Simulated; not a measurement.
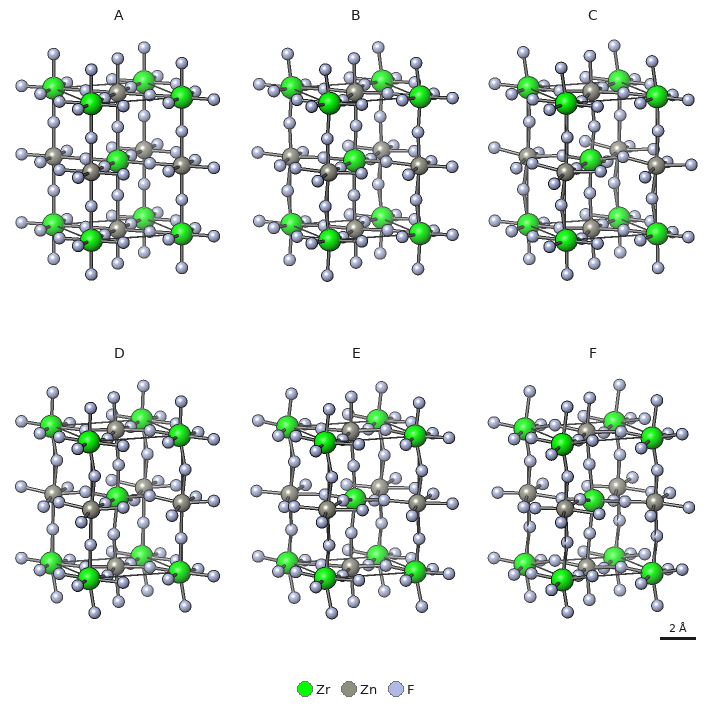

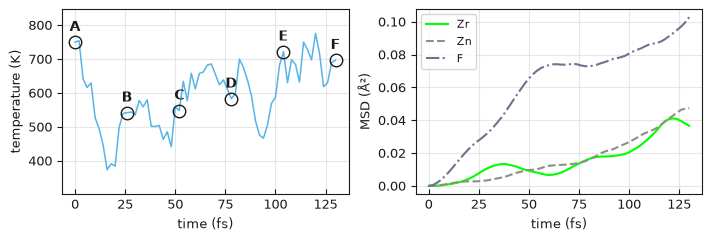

Molecular dynamics of a 16-atom cell of ZrZnF₆ (set up in Fm-3m), 130 fs long. Frames (A at 0 fs, B at 26 fs, C at 52 fs, D at 78 fs, E at 104 fs, F at 130 fs) and the history of the run. A ball-and-stick model of the simulation cell, seen slightly off an axis. Bonds to atoms that aren't drawn are left out.

Method: DFT PBE, scalar-relativistic, plane waves, PAW. Set-up: plane-wave cutoff 420 eV; k-point mesh 2 × 2 × 1; Fermi-Dirac smearing 0.0689 eV; volume 1.02 times that of the reference cell; Langevin thermostat and barostat (NPT); set temperature 800 K; time step 2 fs; friction 0.02 per fs; target pressure 0 GPa.

Q: What do the frames and curves show?

A: Over the second half the temperature averages 641 K (spread ±74 K). The potential energy still changes at the end, so equilibrium isn't shown. The potential energy in the second half lies on average 79.8 meV per atom above the first frame. The mean pressure there is 1.3 GPa. The volume ends −2.4 % from the start. In the second half of the run the atoms are, in the root-mean-square, this far from where they began (common drift taken out): F 0.29 Å, Zn 0.17 Å, Zr 0.15 Å. The run lasts only 130 fs, too short to tell vibration from diffusion.

The PBE dynamics run behind this (16 atoms in its input) took 2.7 min on 4 threads of Arm Neoverse N1, with a peak memory of 0.65 GiB. Launch command: `dft run input.yaml --threads 4 --pin off --max-ram 5120MiB --backend cpu --events-out ev --progress --plain --runs-dir out`. The host was shared with other jobs. The program was a development build.
